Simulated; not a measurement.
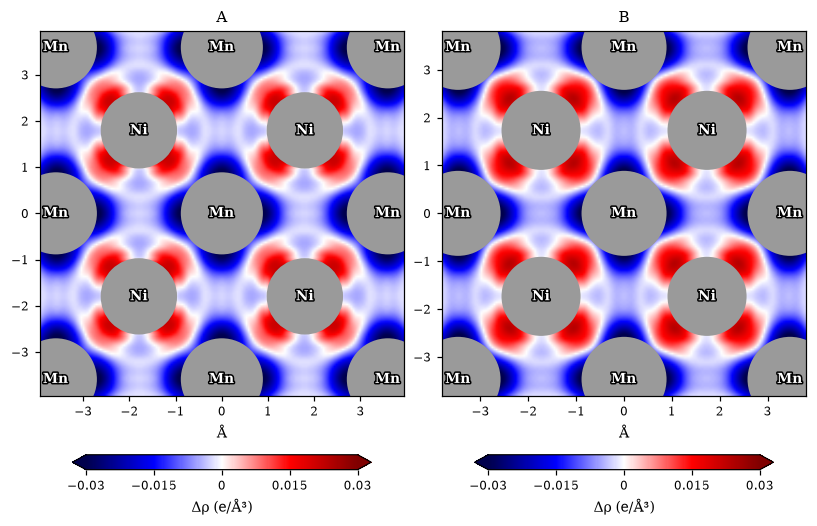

MnNi$_{3}$: deformation density on the (001) plane of the conventional cell at two volumes, with the same fractional coordinates and one colour scale. Grey discs cover the cores. Panel B has 90 % of the volume of panel A.

Space group Pm-3m; spin-polarised.

Theory: DFT PBEsol, scalar-relativistic, plane waves, PAW.

> What changes between the database cell and the scaled one?

From A to B, Mn–Ni goes from 2.54 to 2.45 Å, and Δρ at its midpoint from +0.009 to +0.015 e/Å³.
- The pressure is −13 GPa in A and 7 GPa in B.
- The rearranged charge is 0.07 e an atom in A and 0.07 e in B.
- The net moment is 4.92 μB a cell in A and 4.43 μB in B.

Time and hardware: of two timed runs behind this, the shorter took 50 s of wall time and the longer 53 s, on 2 threads of Intel Xeon at 2.5 GHz (Skylake/Cascade Lake). Shared hosts; development build.
